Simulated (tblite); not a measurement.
## SnO₂: single-point calculation

System: SnO₂ (P4₂/mnm, 6 atoms in the cell).
Method: GFN2-xTB tight binding on a periodic cluster of cells at the zone centre (tblite 0.8.0).

The structure derives from an entry of the Crystallography Open Database. The run did not end well. The geometry comes from this level: r2SCAN.

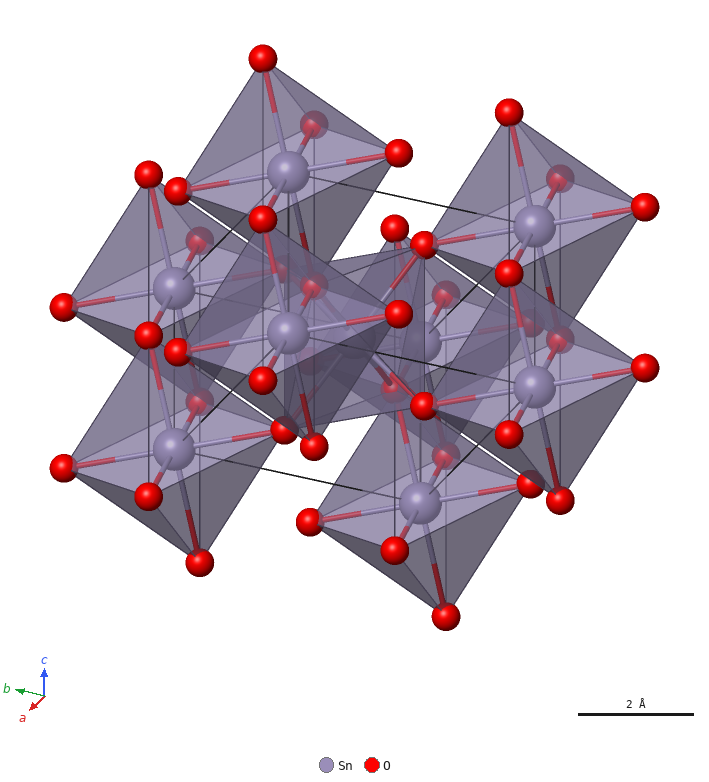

*The structure as given in the input (polyhedral view of the cell of the calculation, seen at an oblique angle; polyhedra are completed across the faces of the cell).*

The input:
```python
import json
from ase import Atoms
from ase.build import make_supercell
from ase.units import Bohr, GPa, Hartree
from tblite.interface import Calculator

atoms = Atoms(['Sn', 'Sn', 'O', 'O', 'O', 'O'],
              cell=[[4.760495, 0.0, 0.0], [0.0, 4.760495, 0.0], [0.0, 0.0, 3.200163]],
              scaled_positions=[[-0.0, 0.0, 0.0], [0.5, 0.5, 0.5], [0.305881, 0.305881, 0.0], [0.194119, 0.805881, 0.5], [0.694119, 0.694119, 0.0], [0.805881, 0.194119, 0.5]],
              pbc=True)
cluster = make_supercell(atoms, [[2, 0, 0], [0, 2, 0], [0, 0, 3]])
calc = Calculator('GFN2-xTB', cluster.numbers, cluster.positions / Bohr, lattice=cluster.cell[:] / Bohr, periodic=cluster.pbc)
calc.set('temperature', 0.02 / Hartree)
calc.set('max-iter', 150)
res = calc.singlepoint()
levels = res.get('orbital-energies') * Hartree
nv = round(res.get('orbital-occupations').sum() / 2)
cells = len(cluster) // len(atoms)
out = {'energy_per_cell': res.get('energy') * Hartree / cells, 'homo': levels[nv - 1], 'lumo': levels[nv],
       'stress': (-res.get('virial') * Hartree / cluster.get_volume() / GPa).tolist(), 'charges': res.get('charges')[:len(atoms)].tolist(), 'electrons': 2 * nv / cells}
json.dump(out, open('results.json', 'w'))
for key, value in out.items():
    print(key, value)
```

Machine: 1 thread of Intel Xeon @ 2.50GHz (Skylake/Cascade Lake), 189 GiB of memory available, shared host.

Launched with:
```bash
python run.py
```

Log:
```
------------------------------------------------------------
  cycle        total energy    energy error   density error
------------------------------------------------------------
      1     -231.8141455827  -2.3206961E+02   5.7921307E-01
      2     -239.4906062752  -7.6764607E+00   1.3071271E+00
      3     -230.3758582887   9.1147480E+00   1.5622779E+00
      4     -233.9076956662  -3.5318374E+00   1.7142868E+00
      5     -241.9599024726  -8.0522068E+00   1.1824870E+00
      6     -241.1112829190   8.4861955E-01   1.2490525E+00
      7     -228.0514392662   1.3059844E+01   1.0823645E+00
      8     -243.6255805036  -1.5574141E+01   8.4123626E-01
      9     -240.4938835660   3.1316969E+00   9.6946874E-01
     10     -241.7854584255  -1.2915749E+00   1.1048258E+00
     11     -241.7560873354   2.9371090E-02   9.1701765E-01
     12     -230.9187518906   1.0837335E+01   1.0846014E+00
     13     -241.6867323561  -1.0767980E+01   1.1496938E+00
     14     -240.9277723057   7.5896005E-01   1.1441259E+00
     15     -242.3475750845  -1.4198028E+00   1.1002907E+00
     16     -242.2859440555   6.1631029E-02   1.0923101E+00
     17     -241.3389259598   9.4701810E-01   1.0957511E+00
     18     -241.3143924426   2.4533517E-02   1.1199693E+00
     19     -241.2939965109   2.0395932E-02   1.1142485E+00
     20     -241.2614552094   3.2541302E-02   1.1130088E+00
     21     -241.2547631311   6.6920783E-03   1.1133076E+00
     22     -241.2725413961  -1.7778265E-02   1.1154465E+00
     23     -241.2793195009  -6.7781048E-03   1.1163205E+00
     24     -241.2151251176   6.4194383E-02   1.1308747E+00
     25     -241.0111563970   2.0396872E-01   1.1168109E+00
     26     -240.9518207929   5.9335604E-02   1.1206729E+00
     27     -241.0436041135  -9.1783321E-02   1.1064164E+00
     28     -240.0751247010   9.6847941E-01   1.1844853E+00
     29     -239.9550900951   1.2003461E-01   1.1763169E+00
     30     -239.6474358748   3.0765422E-01   1.1650404E+00
     31     -239.8298224429  -1.8238657E-01   1.1621847E+00
     32     -239.7477612530   8.2061190E-02   1.1627843E+00
     33     -239.8324669507  -8.4705698E-02   1.1589012E+00
     34     -240.0378553042  -2.0538835E-01   1.1431893E+00
     35     -240.3251232837  -2.8726798E-01   1.1386234E+00
     36     -240.4857736342  -1.6065035E-01   1.1434491E+00
     37     -240.8427713042  -3.5699767E-01   1.1398013E+00
     38     -240.9574213981  -1.1465009E-01   1.1193280E+00
     39     -240.8848531321   7.2568266E-02   1.1175365E+00
     40     -240.8889827466  -4.1296145E-03   1.1123580E+00
     41     -240.8858930600   3.0896865E-03   1.1205138E+00
     42     -240.8807412040   5.1518561E-03   1.1192673E+00
     43     -240.7584968003   1.2224440E-01   1.0883114E+00
     44     -240.7600992506  -1.6024503E-03   1.0828327E+00
     45     -241.2274573195  -4.6735807E-01   1.0981115E+00
     46     -241.4694007957  -2.4194348E-01   1.1032065E+00
     47     -242.0172888297  -5.4788803E-01   1.1338655E+00
     48     -242.0661848872  -4.8896058E-02   1.1244336E+00
     49     -242.0363169168   2.9867970E-02   1.1268383E+00
     50     -242.1367122441  -1.0039533E-01   1.1505059E+00
     51     -241.6949463042   4.4176594E-01   1.1398728E+00
     52     -241.6990221800  -4.0758758E-03   1.1368302E+00
     53     -241.4343343670   2.6468781E-01   1.1276071E+00
     54     -241.0390075098   3.9532686E-01   1.1384764E+00
     55     -241.1467979021  -1.0779039E-01   1.1457095E+00
     56     -240.3604656623   7.8633224E-01   1.1472443E+00
     57     -240.4255244090  -6.5058747E-02   1.1536312E+00
     58     -239.5807797826   8.4474463E-01   1.1395837E+00
     59     -239.5554438755   2.5335907E-02   1.1402427E+00
     60     -239.6297776957  -7.4333820E-02   1.1472942E+00
     61     -239.6380462165  -8.2685208E-03   1.1483757E+00
     62     -239.5188914499   1.1915477E-01   1.1413747E+00
     63     -239.4152722954   1.0361915E-01   1.1344615E+00
     64     -239.1860666126   2.2920568E-01   1.1164165E+00
     65     -239.1529128300   3.3153783E-02   1.1156808E+00
     66     -239.1268073386   2.6105491E-02   1.1163793E+00
     67     -239.1328075961  -6.0002575E-03   1.1128726E+00
     68     -238.9422482580   1.9055934E-01   1.0591850E+00
     69     -239.0418498837  -9.9601626E-02   1.0550382E+00
     70     -238.6948131440   3.4703674E-01   1.0525523E+00
     71     -238.9355157795  -2.4070264E-01   1.0442746E+00
     72     -238.9661366872  -3.0620908E-02   1.0415380E+00
     73     -239.4142254608  -4.4808877E-01   1.0514846E+00
     74     -239.5203054163  -1.0607996E-01   1.0761229E+00
     75     -239.3930959836   1.2720943E-01   1.0351492E+00
     76     -240.2074010551  -8.1430507E-01   9.4891303E-01
     77     -240.2331272613  -2.5726206E-02   9.4966567E-01
     78     -240.3015448741  -6.8417613E-02   9.5882039E-01
     79     -240.5706970890  -2.6915221E-01   9.3095306E-01
     80     -241.1730291223  -6.0233203E-01   8.6377888E-01
     81     -241.1744840872  -1.4549649E-03   8.6371745E-01
     82     -241.3097707342  -1.3528665E-01   8.6524174E-01
     83     -241.8112031065  -5.0143237E-01   8.4043815E-01
     84     -241.8592489207  -4.8045814E-02   8.4006265E-01
     85     -242.1925309803  -3.3328206E-01   8.3585868E-01
     86     -242.6870031378  -4.9447216E-01   8.2986422E-01
     87     -242.7497847511  -6.2781613E-02   8.2671768E-01
     88     -242.7404839049   9.3008461E-03   8.2608668E-01
     89     -243.2474815576  -5.0699765E-01   8.4680116E-01
     90     -243.3348411109  -8.7359553E-02   8.1759742E-01
     91     -243.3367892425  -1.9481316E-03   8.1756225E-01
     92     -243.3608000668  -2.4010824E-02   8.1730844E-01
     93     -243.6957962429  -3.3499618E-01   8.1339767E-01
     94     -243.6919397474   3.8564956E-03   8.1534313E-01
     95     -244.2536536175  -5.6171387E-01   8.2813029E-01
     96     -244.3010625151  -4.7408898E-02   8.2206681E-01
     97     -244.3986613496  -9.7598835E-02   8.3842262E-01
     98     -244.4293342052  -3.0672856E-02   8.4103855E-01
     99     -244.4177933836   1.1540822E-02   8.4111413E-01
    100     -244.4230024681  -5.2090845E-03   8.4265840E-01
    101     -244.5284278046  -1.0542534E-01   8.4523461E-01
    102     -244.5843545253  -5.5926721E-02   8.5578952E-01
    103     -244.5844777982  -1.2327292E-04   8.5577434E-01
    104     -244.5816325293   2.8452689E-03   8.5529028E-01
    105     -244.6185133171  -3.6880788E-02   8.5186573E-01
    106     -244.6049128271   1.3600490E-02   8.3859905E-01
    107     -244.6168072810  -1.1894454E-02   8.3872241E-01
    108     -244.6456094815  -2.8802201E-02   8.4755220E-01
    109     -244.7331901214  -8.7580640E-02   8.4319478E-01
    110     -244.7509671947  -1.7777073E-02   8.3535540E-01
    111     -244.7700892796  -1.9122085E-02   8.3135974E-01
    112     -244.8550795527  -8.4990273E-02   8.2390162E-01
    113     -244.8504211804   4.6583723E-03   8.2224316E-01
    114     -244.8665524325  -1.6131252E-02   8.1290056E-01
    115     -244.8989259463  -3.2373514E-02   8.0733316E-01
    116     -244.8975052892   1.4206571E-03   8.0581025E-01
    117     -244.8914746827   6.0306065E-03   8.0548655E-01
    118     -244.9355023455  -4.4027663E-02   8.1223340E-01
    119     -244.9414763432  -5.9739977E-03   8.0865155E-01
    120     -244.9398765258   1.5998174E-03   8.0653285E-01
    121     -244.9241909109   1.5685615E-02   8.0628116E-01
    122     -244.9791991601  -5.5008249E-02   8.1075670E-01
    123     -244.9646379496   1.4561211E-02   8.0980689E-01
    124     -245.0164339620  -5.1796012E-02   8.0640712E-01
    125     -245.0166223019  -1.8833989E-04   8.0256394E-01
    126     -245.0167849821  -1.6268021E-04   8.0261091E-01
    127     -244.9762997618   4.0485220E-02   8.0129116E-01
    128     -245.0222466056  -4.5946844E-02   8.0268664E-01
    129     -244.9863671256   3.5879480E-02   8.0153390E-01
    130     -245.0024940553  -1.6126930E-02   8.0100772E-01
    131     -244.9998496447   2.6444107E-03   8.0117014E-01
    132     -245.0070012874  -7.1516427E-03   8.0190255E-01
    133     -245.0399842305  -3.2982943E-02   8.0163215E-01
    134     -244.9066853936   1.3329884E-01   8.0261437E-01
    135     -244.9857003609  -7.9014967E-02   7.9901322E-01
    136     -245.0503599124  -6.4659551E-02   8.0318797E-01
    137     -245.0558174073  -5.4574949E-03   7.9927443E-01
    138     -245.0368958574   1.8921550E-02   7.9827178E-01
    139     -244.8882224584   1.4867340E-01   8.3717747E-01
    140     -244.9835660684  -9.5343610E-02   8.1050332E-01
    141     -245.0634468635  -7.9880795E-02   7.9904621E-01
    142     -245.0609232737   2.5235899E-03   7.9851307E-01
    143     -245.0611852143  -2.6194063E-04   7.9844502E-01
    144     -245.0554361712   5.7490431E-03   7.9940959E-01
    145     -245.1176330994  -6.2196928E-02   7.9529350E-01
    146     -245.1044146577   1.3218442E-02   7.9739991E-01
    147     -245.0008833329   1.0353132E-01   8.2093934E-01
    148     -245.0402239480  -3.9340615E-02   8.0802259E-01
    149     -245.1081641839  -6.7940236E-02   7.9800543E-01
    150     -245.1157827129  -7.6185290E-03   7.9749786E-01
------------------------------------------------------------

 total:                            1 min,13.229 sec
tblite.exceptions.TBLiteRuntimeError: SCF not converged in 150 cycles
```

Outcome:

```json
{"quantity": "outcome", "value": "not converged"}
{"quantity": "space group (tolerance 0.01 Å)", "value": "P4₂/mnm (136)"}
{"quantity": "wall time", "value": "75 s"}
{"quantity": "peak memory", "value": "0.11 GiB"}
```

The run did not converge. Its last values are not results.
